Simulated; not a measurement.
Consider WSe2.

```xyz
6
Lattice="3.2698 0.0000 0.0000 -1.6349 2.8317 0.0000 0.0000 0.0000 13.4882" Properties=species:S:1:pos:R:3 pbc="T T T"
W     1.6349    0.9439   10.1161
W     0.0000    1.8878    3.3720
Se    0.0000    1.8878   11.7915
Se    1.6349    0.9439    5.0474
Se    0.0000    1.8878    8.4408
Se    1.6349    0.9439    1.6967
```

Space group P6₃/mmc; a structure from a database of computed crystals, not necessarily the ambient phase; changed on purpose from its base cell (uniaxial strain along c, a, b and atoms relaxed: +2.0 %).

All numbers below come from DFT PBEsol, scalar-relativistic, plane waves, PAW.

### What can the converged valence pseudo-density and electron localisation function tell about the bonding?

W–Se (2.52 Å): ρ at the midpoint is about 0.56 e/Å³; the ELF is about 0.55 at the midpoint.

### Does the calculation make it a metal, or give it a gap?

It is gapped, with a Kohn–Sham gap of 1.1 eV at the computed k-points (the band edges may lie off the mesh, which would make the gap smaller).

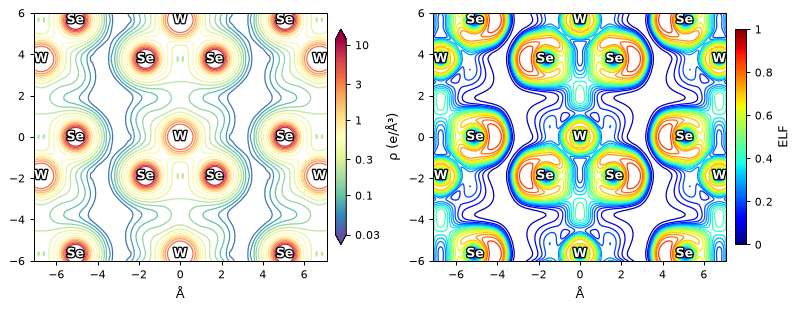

Computed valence pseudo-density and electron localisation function on the (110) plane of the conventional cell, in this order. 

The density is the valence pseudo-density of a PAW calculation; it isn't the true density close to the nuclei.

Cost: a run of the PBEsol cell relaxation behind this (6 atoms in its input) took 3.3 min on one thread of Arm Neoverse V2, with a peak memory of 0.69 GiB. Command: `dft run input.yaml --threads 1 --pin off --max-ram 2560MiB --backend cpu --events-out ev --progress --plain --runs-dir out`. The host was shared with other jobs. The program was a development build.
